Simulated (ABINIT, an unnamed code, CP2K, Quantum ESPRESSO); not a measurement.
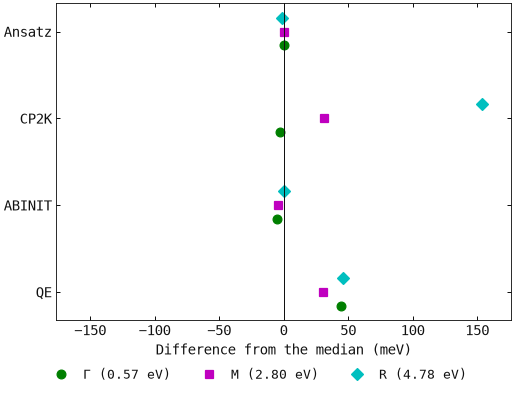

Lowest conduction level at each named k point, counted from the valence-band top at X, for CsCl-type AgCl, space group Pm-3m (No. 221), 2 atoms in the cell; cubic a = 3.434 Å. Four programs ran PBE (no spin polarisation, no spin-orbit coupling) on the same cell and 8×8×8 k mesh. The plot shows each result less the median of the plane-wave runs, which the legend gives.

How well do the programs agree?

The plane-wave programs (unnamed code, ABINIT and Quantum ESPRESSO) agree within 50 meV at these points; their potentials differ as well, also in the shells treated as valence. CP2K departs by up to +153 meV (at R).

```
         program         kind  valence electrons  Γ (eV)  M (eV)  R (eV)
Quantum ESPRESSO  plane waves                 26   0.619   2.833   4.831
          ABINIT  plane waves                 18   0.569   2.799   4.785
            CP2K  local basis                 18   0.571   2.834   4.938
         unnamed  plane waves                 26   0.574   2.803   4.783
```

Settings. SSSP 1.3 efficiency PBE, 816 eV cutoff, Fermi-Dirac smearing of 0.05 eV (Quantum ESPRESSO 7.5). JTH PAW PBE v2.0, 680 eV cutoff, Fermi-Dirac smearing of 0.05 eV (ABINIT). POTENTIAL_UZH Ag GTH-PBE-q11, Cl GTH-PBE-q7; TZVP-MOLOPT-PBE-GTH basis, Fermi-Dirac smearing of 0.05 eV (CP2K 2026.2). Unnamed-code PAW, 420 eV cutoff, Fermi-Dirac smearing of 0.05 eV (unnamed code).

LDA, GGA and most meta-GGA functionals understate gaps. The usual form of AgCl is rocksalt. CP2K: the basis of atomic orbitals isn't converged, which shifts gaps and empty levels.

Wall-clock times with 2 atoms in the input: PBE single point in the unnamed code, 1.1 s on 2 threads. The hosts were shared, and the unnamed code was a development build.
